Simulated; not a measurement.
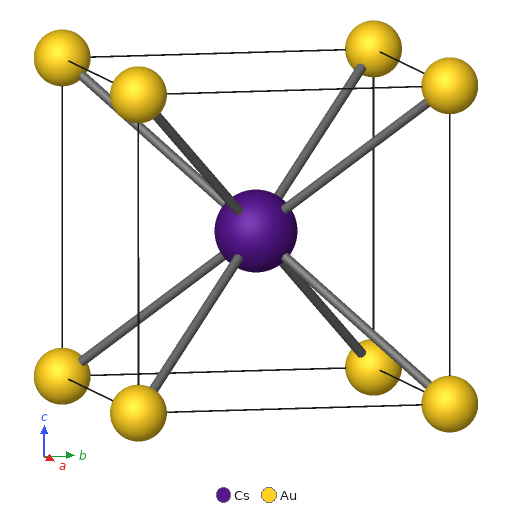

System: CsAu, space group Pm-3m (No. 221). The picture shows the cell.

Starting cell:
```
CELL_PARAMETERS angstrom
4.25800 0.00000 0.00000
0.00000 4.25800 0.00000
0.00000 0.00000 4.25800
ATOMIC_POSITIONS crystal
Cs 0.50000 0.50000 0.50000
Au 0.00000 0.00000 0.00000
```

Method: biaxial strain in the xy plane and strain along z of a crystal, fractional coordinates fixed, by plane-wave density functional theory with PAW datasets, free energies less that of the undisturbed cell, pressure positive in compression. Level: LDA, no spin polarisation.

wave cutoff 420 eV; k mesh 6×6×6; occupations Gaussian; smearing width 0.05 eV; k shift (0, 0, 0) (mesh steps); start as given.

Describe the result: the map of the energy change and pressure over strain zz and strain xx = yy. The grid: strain zz −0.05, −0.025, 0, 0.025, 0.05 ; strain xx = yy −0.05, −0.025, 0, 0.025, 0.05.

At the origin a neighbouring grid point lies 31 meV/atom lower, so the given structure isn't at the minimum of this landscape. The energy change is least, −43 meV/atom, at strain zz of −0.05 and strain xx = yy of −0.05, and largest, 99 meV/atom, at strain zz of 0.05 and strain xx = yy of 0.05. Near the origin the softest direction lies along strain zz, turned by about 21° so that strain xx = yy takes the opposite sign; the curvature across the valley is 4.5 times that along it. The pressure is least, −2.88 GPa, at strain zz of 0.05 and strain xx = yy of 0.05, and largest, 0.02 GPa, at strain zz of −0.05 and strain xx = yy of −0.05.

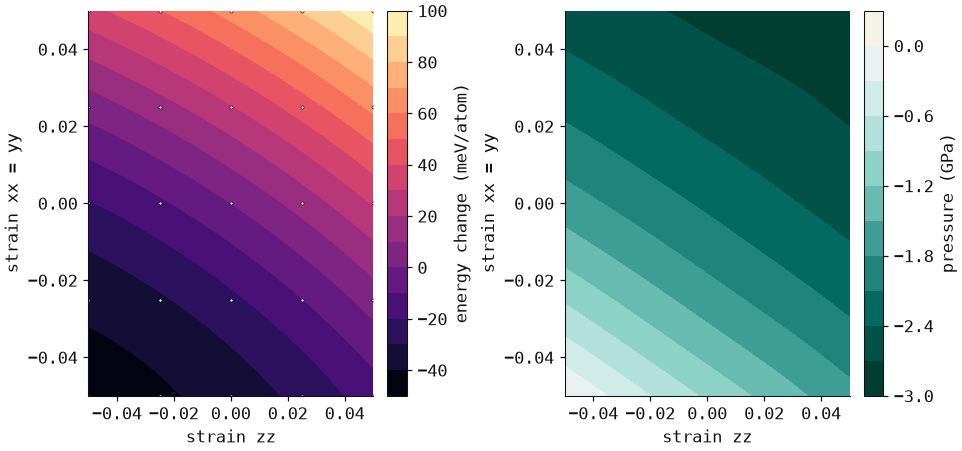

Keep in mind: reference crystal is not relaxed.

Run times: 25 of the runs behind this (LDA single point; inputs of 2 atoms) needed 1.6 to 4.1 s of wall time each (median 3 s), on one thread of Arm Neoverse V1. Launch command: `dft run input.yaml --threads 1 --pin off --max-ram 2560MiB --backend cpu --events-out ev --progress --plain --runs-dir out`. The hosts were shared, so the times are rough. The program was a development build.
